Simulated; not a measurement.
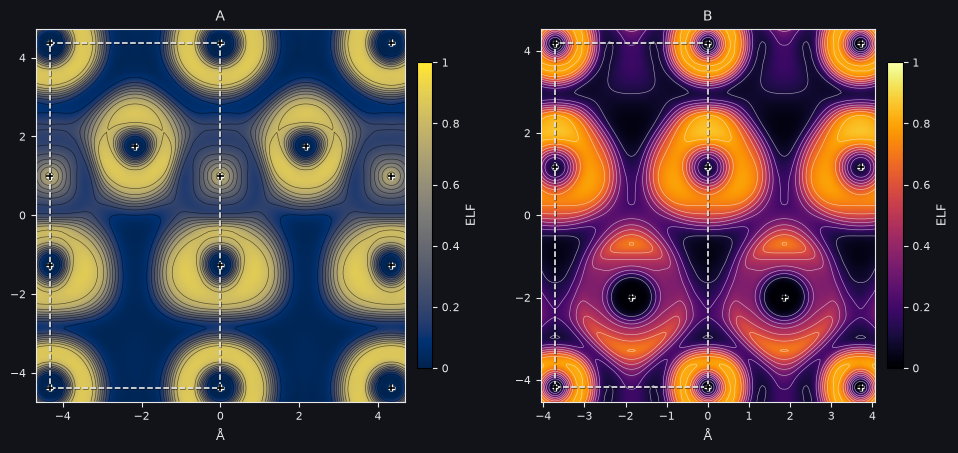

The electron localisation function of 2 systems, each on a plane through atoms (crosses mark nuclei in the plane).

Level of theory: DFT PBEsol, scalar-relativistic, plane waves, PAW.

System 1: ZrGeSe, the (100) plane of the conventional cell. Space group P4/nmm; changed on purpose from its base cell (volume × 1.03, shape and atoms relaxed); computed pressure about −3 GPa in this cell.

System 2: BaNiS$_{2}$, the (010) plane of the conventional cell. Space group P4/nmm; the program warned that a starting moment wasn't kept; spin-polarised, but the moments vanished.

```yaml
crystal:
  lattice:
    - [4.33751, 0.00000, 0.00000]
    - [0.00000, 4.33751, 0.00000]
    - [0.00000, 0.00000, 8.76240]
  atoms:
    - { symbol: Ba, position: [0.50000, 0.00000, 0.80014] }
    - { symbol: Ba, position: [0.00000, 0.50000, 0.19986] }
    - { symbol: Ni, position: [0.50000, 0.00000, 0.41310] }
    - { symbol: Ni, position: [0.00000, 0.50000, 0.58690] }
    - { symbol: S, position: [0.00000, 0.00000, 0.50000] }
    - { symbol: S, position: [0.50000, 0.50000, 0.50000] }
    - { symbol: S, position: [0.50000, 0.00000, 0.15498] }
    - { symbol: S, position: [0.00000, 0.50000, 0.84502] }
```

Which map belongs to which system?

Answer. Panel A is system 2, BaNiS$_{2}$: the plane holds Ba, Ni and S. Ni–S (2.26 Å): the ELF peaks at about 0.80 in the valence shell of S, 0.8 Å from its nucleus, and is about 0.45 at the midpoint. Panel B is system 1, ZrGeSe: the plane holds Zr, Ge and Se. Zr–Ge (2.87 Å): the ELF peaks at about 0.60 in the valence shell of Ge, 1.2 Å from its nucleus, and is about 0.40 at the midpoint.

Wall times: PBEsol fixed-volume relaxation (6 atoms), 64 s on 2 threads of Arm Neoverse V2; PBEsol cell relaxation (8 atoms), 7 min on 2 threads of AMD EPYC 7R43 (Zen 3). Launch command: `dft run input.yaml --threads 2 --pin off --max-ram 5120MiB --backend cpu --events-out ev --progress --plain --runs-dir out`. The times give a sense of scale, and aren't a controlled comparison. The hosts were shared, and the program was a development build.
